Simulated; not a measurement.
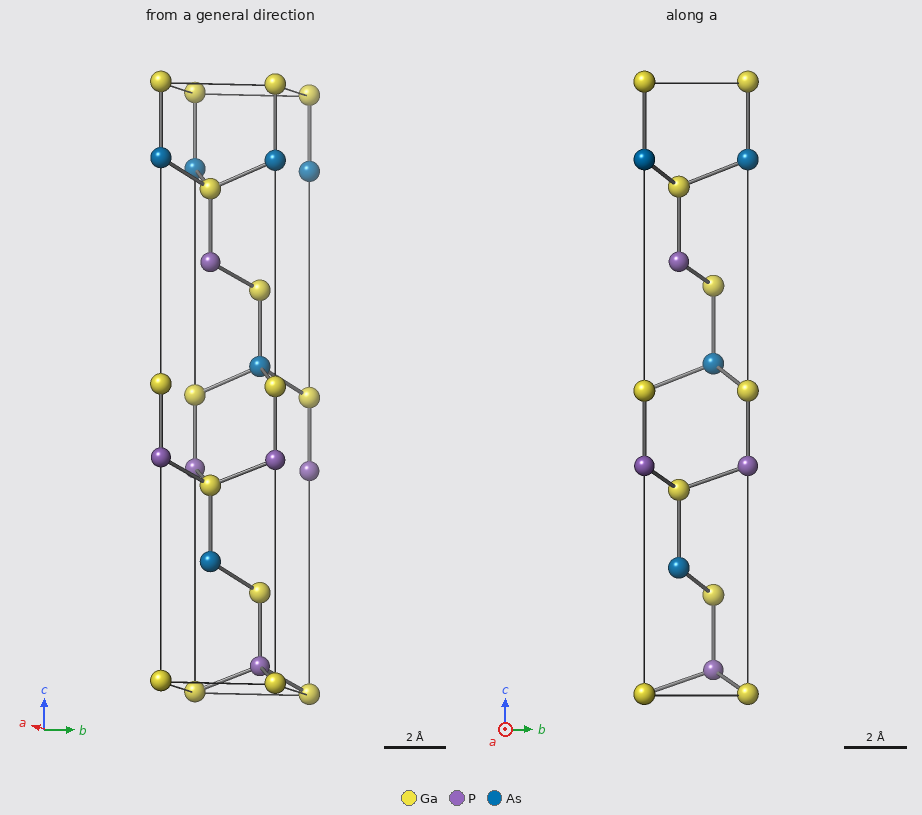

The crystal in a ball-and-stick representation, seen from a general direction and along the a axis. The lines enclose the conventional unit cell; boundary atoms appear with their images.

Cell constants: a = 3.871 Å, b = 3.871 Å, c = 19.839 Å, α = 90.00°, β = 90.00°, γ = 120.00°.

Connected in the drawing: As–Ga up to 3.10 Å, Ga–P up to 2.98 Å (cut-off distances).

Question: What is the chemical formula?

Answer: Ga$_{2}$AsP. The cell holds 6 Ga, 3 As, 3 P, counting shared atoms by their share.

Question: Which of the Bravais lattices applies?

Answer: Rhombohedral (trigonal R) lattice; the crystal system is trigonal.

Question: Name the space group.

Answer: R3m (No. 160), with Ga on 3a, Ga on 3a, P on 3a and As on 3a.

Question: What is the coordination of P?

Answer: Each P has four Ga in a tetrahedral arrangement at about 2.4 Å.

Question: What extended units do the bonds make?

Answer: The bonds build a three-dimensional framework.

Source of the structure: a structure listed in the Materials Project. The cell was then strained or its atoms displaced on purpose. It was the input of a calculation with the program.

Cost: the r2SCAN single point behind this (4 atoms in its input) took 14 s on 2 threads of AMD EPYC 9R45 (Zen 5), with a peak memory of 0.89 GiB. The command was `dft run input.yaml --threads 2 --pin off --max-ram 5120MiB --backend cpu --events-out ev --progress --plain --runs-dir out`. The host was shared, so the time is rough. The program was a development build.
